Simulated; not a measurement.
# NiSe (P6_3/mmc): scan of one input key

Aim: a scan of one input key, for NiSe (P6_3/mmc), run from a script.

All numbers are computed with an electronic-structure code through its Python package. Level of theory: DFT PBEsol+U, plane waves, PAW.

**1. The system**

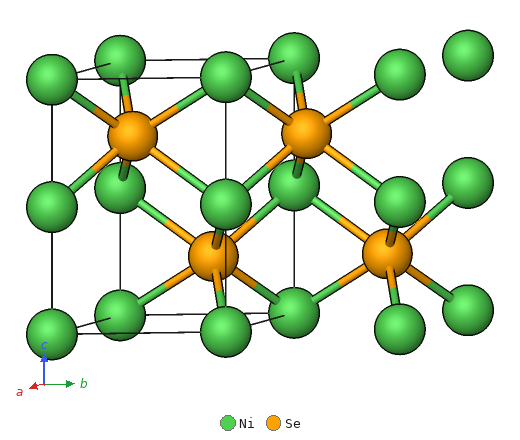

The starting structure, viewed slightly off an axis; nickel green, selenium orange. 1×2×1 cells are drawn. Atoms on cell faces are repeated.

No structure file is read: the coordinates are typed or built in the script.

**2. Script**

Contents of nise.py:

```python
"""Keys set on an Input object, for NiSe."""

import dft as az
from tabulate import tabulate


def main() -> None:
    cell = (
        az.Lattice.of((3.6613, 0.0, 0.0), (-1.83065, 3.170779, 0.0), (0.0, 0.0, 5.3562))
        .atom("Ni", (0.0, 0.0, 0.0), moment=1.5)
        .atom("Ni", (0.0, 0.0, 0.5), moment=-1.5)
        .atom("Se", (1 / 3, 2 / 3, 0.25))
        .atom("Se", (2 / 3, 1 / 3, 0.75))
    )

    calc = cell.calculation()
    calc = calc.occupations("Fermi-Dirac")
    calc = calc.hubbard("Ni", "d", u_eff=3.5).functional("pbesol")
    calc = calc.kpoints(7, 7, 4)
    calc = calc.pseudopotentials("paw")
    calc = calc.spin("collinear")
    calc = calc.basis(420).band_table()
    typed = calc.input()
    rows = []
    for value in [2, 6, 12]:
        edited = typed.set(az.key.scf.n_extra_bands, value)
        summary = az.Session.from_dict(edited).plan().execute().report
        rows.append((value, summary["free_energy_ev"], summary["n_iterations"], len(summary["eigenvalues_ev"][0]) if "eigenvalues_ev" in summary else 0))
    print(tabulate(rows, headers=["extra bands", "F eV", "iterations", "bands listed"], floatfmt=".4f", tablefmt="github"))


if __name__ == "__main__":
    main()
```

**3. The calls as engine input**

The package turns the script's settings into the engine's input (first run):

```yaml
crystal:
  lattice:
    - [3.6613, 0.0, 0.0]
    - [-1.83065, 3.170779, 0.0]
    - [0.0, 0.0, 5.3562]
  atoms:
    - { symbol: Ni, position: [0.0, 0.0, 0.0], spin: 1.5 }
    - { symbol: Ni, position: [0.0, 0.0, 0.5], spin: -1.5 }
    - { symbol: Se, position: [0.3333333333333333, 0.6666666666666666, 0.25] }
    - { symbol: Se, position: [0.6666666666666666, 0.3333333333333333, 0.75] }
basis:
  ecutwfc: 420.0
kpoints:
  mp_grid:
    grid: [7, 7, 4]
hamiltonian:
  xc: pbesol
  pseudopotentials:
    kind: paw
  hubbard:
    - { species: Ni, l: d, u_eff: 3.5 }
magnetization:
  spin_polarized: true
scf:
  occupations:
    method: fermi_dirac
  n_extra_bands: 2
output:
  eigenvalues: true
```

**4. Launch**

Started as:

```sh
$ python nise.py
```

What it wrote:

```text
|   extra bands |        F eV |   iterations |   bands listed |
|---------------|-------------|--------------|----------------|
|             2 | -22456.5177 |           18 |             36 |
|             6 | -22456.5177 |           19 |             40 |
|            12 | -22456.5177 |           18 |             46 |
```

Wall time 48 s (1 thread of Arm Neoverse V1, shared host); peak memory 0.54 GiB.

**5. Inputs of later runs**

The engine's inputs for the other runs:

Run 2, against run 1:

```diff
@@ -27 +27 @@
-  n_extra_bands: 2
+  n_extra_bands: 6
```

Run 3, against run 1:

```diff
@@ -27 +27 @@
-  n_extra_bands: 2
+  n_extra_bands: 12
```

**6. The engine's runs**

One row for each of the 3 runs:

```tsv
run	scf.n_extra_bands	energy from run 3 (meV/atom)	SCF cycles	CPU time (s)
1	2	0.00	18	15
2	6	0.00	19	15
3	12	0.00	18	16
```

Energies are free energies F = E - TS of the smeared occupations. 

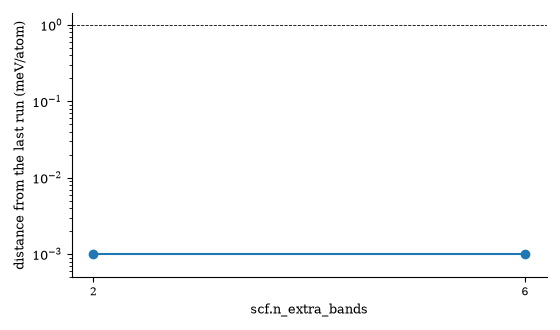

How far each run lies from the last one; the dashed line marks 1 meV/atom.

**7. Summary of results**

| quantity | value |
| --- | --- |
| runs compared | 3 |
| last run but one, from the last | -0.00 meV/atom |
| within 5 meV/atom of the last run from | 2 |

What this shows: From scf.n_extra_bands 2 on, the energy stays within 1 meV/atom of the last run. Notes:
- The magnetic order follows from the starting moments and needn't be the lowest.
- For a metal this k-point mesh is coarse: on a finer one energies can move by several to tens of meV an atom and pressures by half a GPa or more, differences at one mesh by less.
